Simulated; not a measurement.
A series of calculations on Mo

### Scan

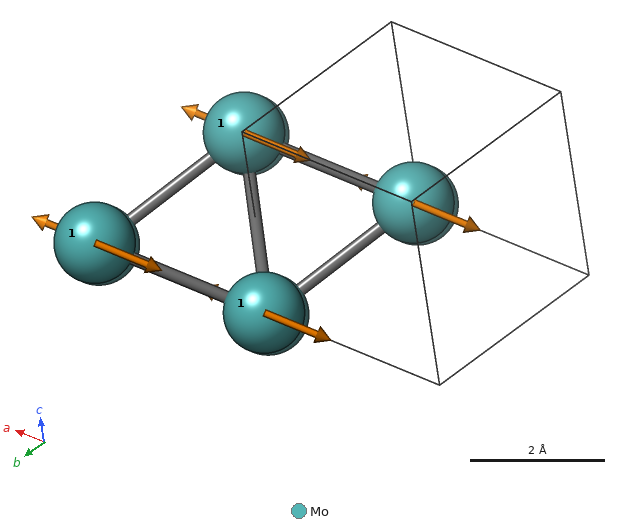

A scan of crystalline Mo (P6/mmm): a normal mode of wave vector (0, 1/2, 1/2) of the primitive cell, folded into a doubled cell, is frozen in with the cell fixed, the amplitude being the largest displacement of an atom. The picture shows the reference cell. The orange arrows give the direction of positive displacement. The picture is a ball-and-stick view of the cell of the calculation, repeated 2 × 2 × 1 with one cell outlined, seen from a free direction.

Method: DFT r2SCAN, scalar-relativistic, plane waves, PAW. Settings: plane-wave cutoff 500 eV; k-point mesh 24 × 24 × 24; occupations gaussian; smearing width 0.15 eV; no spin polarisation. Energies (free energies at the smearing named) are counted from the relaxed crystal.

Input
```yaml
crystal:
  lattice:
    - [2.7488179334, 0.0, 0.0]
    - [1.3744089667, -2.3805461607, -2.5339005368]
    - [1.3744089667, 2.3805461607, -2.5339005368]
  atoms:
    - { symbol: Mo, position: [0.25, 0.75, 0.75] }
    - { symbol: Mo, position: [0.75, 0.25, 0.25] }
basis:
  ecutwfc: 500
kpoints:
  mp_grid: { grid: [24, 24, 24] }
hamiltonian:
  xc: r2scan
scf:
  occupations: { method: gaussian, width: 0.15 }
output:
  forces: true
  stress: true
  eigenvalues: true
```

Run as
```bash
dft run input.yaml --threads 2 --pin off --max-ram 5120MiB --backend cpu --events-out ev --progress --plain --runs-dir out
```

> Predict the energy profile (the amplitude: −0.200, −0.150, −0.100, −0.050, 0.000, 0.025, 0.050, 0.075, 0.100, 0.125, 0.150, 0.175, 0.200 Å).

```csv
largest displacement (Å),ΔE (meV/cell)
−0.200,11.4
−0.150,8.6
−0.100,3.9
−0.050,1.2
0.000,0.0
0.025,0.4
0.050,1.2
0.075,2.3
0.100,3.9
0.125,6.2
0.150,8.6
0.175,10.4
0.200,11.4
```

Points that are alike by symmetry were computed once.

The harmonic wavenumber of the mode is 44 cm⁻¹, a stable vibration. The lowest computed point lies at the amplitude 0.00 Å (0.0 meV/cell). The well is symmetric. At the highest point the shortest interatomic distance is 2.56 Å, against 2.53 Å in the reference. The distortion takes the space group from P6/mmm to Imma.

### Energy map

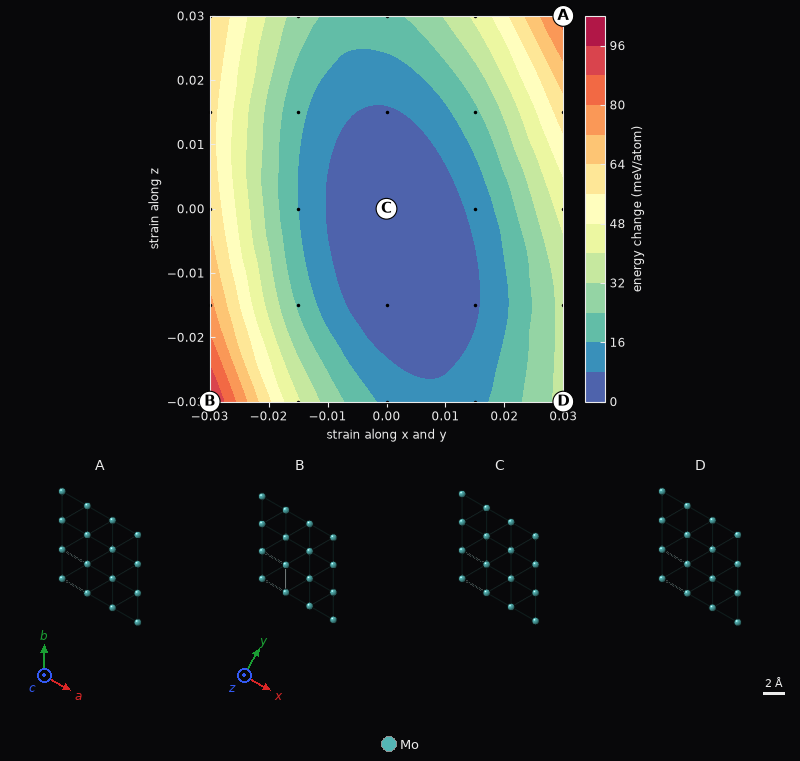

Energy scan for a crystal of Mo (P6/mmm), in which the cell is strained equally along x and y and separately along z, with the atoms kept at their fractional coordinates. x, y and z are the Cartesian axes of the input. The map is interpolated between the computed points (dots). The lettered frames are marked on it. Style: ball-and-stick. Shown: the cell of the calculation, repeated 3 × 3 × 3 with one cell outlined, along the c axis.

The calculation used DFT r2SCAN, scalar-relativistic, plane waves, PAW. Settings: plane-wave cutoff 500 eV; k-point mesh 24 × 24 × 24; occupations gaussian; smearing width 0.15 eV; no spin polarisation. Energies (free energies at the smearing named) are counted from the relaxed crystal.

Where is the lowest point of the map, and what else does it tell?

In pairs of (strain along x and y; strain along z): the lowest computed point lies at (0.000, 0.000) (0.0 meV/atom), the highest at (−0.030, −0.030) (97.6 meV/atom). The valley is tilted: raising the in-plane strain is made harder by raising the strain along z (cross term 0.32 of the geometric mean of the two curvatures). Over the ranges scanned the energy rises more along the first axis, the in-plane strain. The pressure runs from −16.1 GPa at (0.030, 0.030) to 23.5 GPa at (−0.030, −0.030). The frames lie at A (0.030, 0.030): 83.7 meV/atom, B (−0.030, −0.030): 97.6 meV/atom, C (0.000, 0.000): 0.0 meV/atom, D (0.030, −0.030): 34.7 meV/atom.

### Vibrations

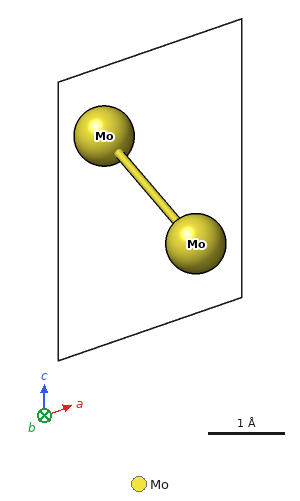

Phonons of crystalline Mo, space group P6/mmm (No. 191), at the zone centre of a doubled cell. Style: ball-and-stick. Shown: the cell of the calculation, along the b axis.

Theory: DFT r2SCAN, scalar-relativistic, plane waves, PAW. Set-up: plane-wave cutoff 500 eV; k-point mesh 24 × 24 × 24; occupations gaussian; smearing width 0.15 eV; no spin polarisation.

Question: List the modes.

Answer: The calculation's cell holds 2 atoms, so there are 3 modes besides the translations, in 3 levels. No level is unstable.

```json
{"level": "1", "degeneracy": "1", "frequency (cm⁻¹)": "44", "origin": "zone boundary"}
{"level": "2", "degeneracy": "1", "frequency (cm⁻¹)": "223", "origin": "zone boundary"}
{"level": "3", "degeneracy": "1", "frequency (cm⁻¹)": "270", "origin": "zone boundary"}
```

The displacement patterns:

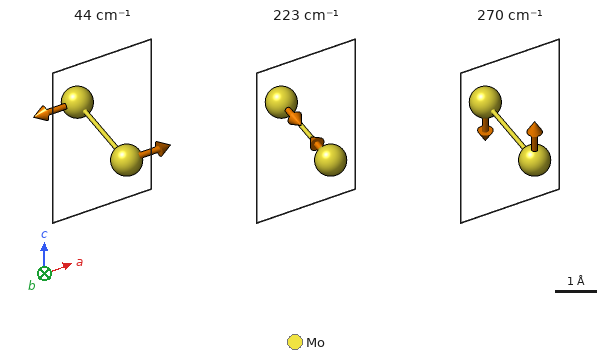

Wall-clock times, where recorded: r2SCAN single point (33 runs), 3.9 to 35 s each; r2SCAN phonon run, 9.2 min. They ran on 2 threads of Intel Xeon 6975P-C (Granite Rapids). This isn't a like-for-like benchmark. The hosts were shared, and the program was a development build.
